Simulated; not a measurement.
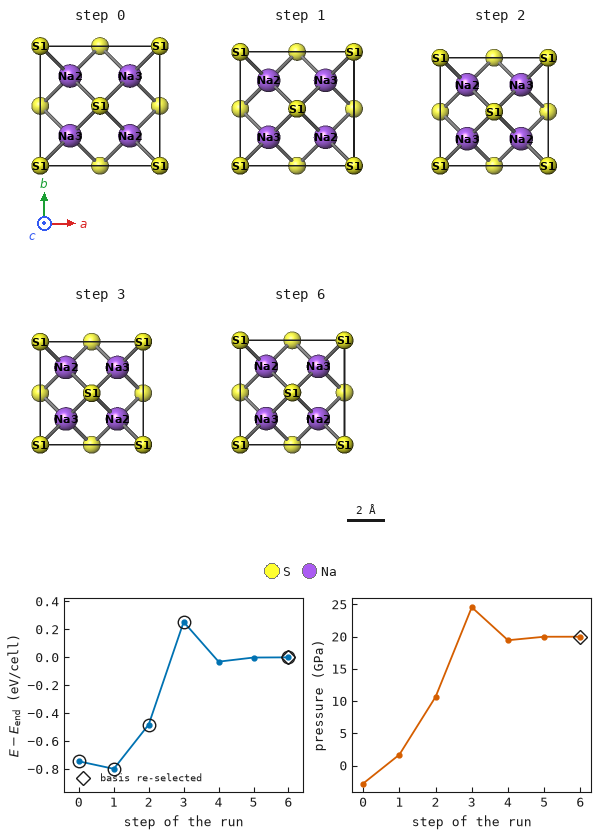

Frames of a relaxation of solid Na$_{2}$S (set up in Fm-3m), marked on the history of the run. Style: ball-and-stick. Shown: the conventional cell (4 times the calculation's cell), along the c axis. Lengths and directions refer to the drawn axes.

The start goes back to a measured structure.

Theory: DFT, PAW plane waves, LDA.

The input:
```yaml
crystal:
  lattice:
    - [0.0, 3.30473359, 3.30473359]
    - [3.30473359, 0.0, 3.30473359]
    - [3.30473359, 3.30473359, 0.0]
  atoms:
    - { symbol: S, position: [0.0, 0.0, 0.0] }
    - { symbol: Na, position: [0.25, 0.25, 0.25] }
    - { symbol: Na, position: [0.75, 0.75, 0.75] }
  symmetry: { tolerance: 0.0003 }
kpoints:
  mp_grid: { grid: [8, 8, 8], shift: [0, 0, 0] }
magnetization:
  spin_polarized: false
scf:
  occupations: { method: cold, width: 0.1023 }
  lower_state_search: "off"
hamiltonian:
  pseudopotentials: { kind: paw }
  xc: lda
basis:
  ecutwfc: 420
  fft_grid_basis: typed
relax:
  max_steps: 40
  cell: { p_target: 20.0 }
output:
  forces: true
  stress: true
  eigenvalues: true
  bader: true
  populations: true
  elf: true
  write_potential: true
  volumetric_format: npy
  dos:
    e_range: [-12, 8]
    de: 0.05
    projected: { site_lists: { Na: [Na], S: [S] } }
  write_density: true
checkpoint:
  read: saved_state
```

Run as
```bash
dft run input.yaml --threads 2 --pin off --max-ram 2560MiB --backend cpu --events-out ev --progress --plain --runs-dir out
```

> What happens along the run?

Over 5 accepted moves (6 points after the start) the energy rises by 0.744 eV per cell of the calculation. With the target pressure of 20 GPa, the enthalpy E + pV changes by −2.284 eV per cell of the calculation. All forces vanish by symmetry, so only the cell relaxes. Pressure: −2.79 GPa at the start and 19.99 GPa at the end. At 1 point the geometry stayed and the basis and grid were re-selected for the new cell (energy shift of 1.2 meV per cell of the calculation at most each time). No atom moves by more than 0.005 Å relative to the cell. Cell: a = b = c 6.609 → 5.766 Å (−12.8 %). Volume −33.6 %. Near-neighbour distances that change, for instance: Na2–Na3 3.305 → 2.883 Å, S1–Na2 2.862 → 2.497 Å. The space group stays Fm-3m (No. 225). Energy changes below include the shifts from bases selected anew. From step 0 to 1: volume −13.9 %, energy −53.7 meV per cell of the calculation. From step 1 to 2: volume −14.6 %, energy +0.317 eV per cell of the calculation. From step 2 to 3: volume −13.1 %, energy +0.734 eV per cell of the calculation. From step 3 to 6: volume +4.0 %, energy −0.253 eV per cell of the calculation.

Timing: the run behind this (3 atoms in its input) took 16 s of wall time on 2 threads of Arm Neoverse V1, with a peak memory of 0.33 GiB. The host was shared, so the time is rough. The program was a development build.
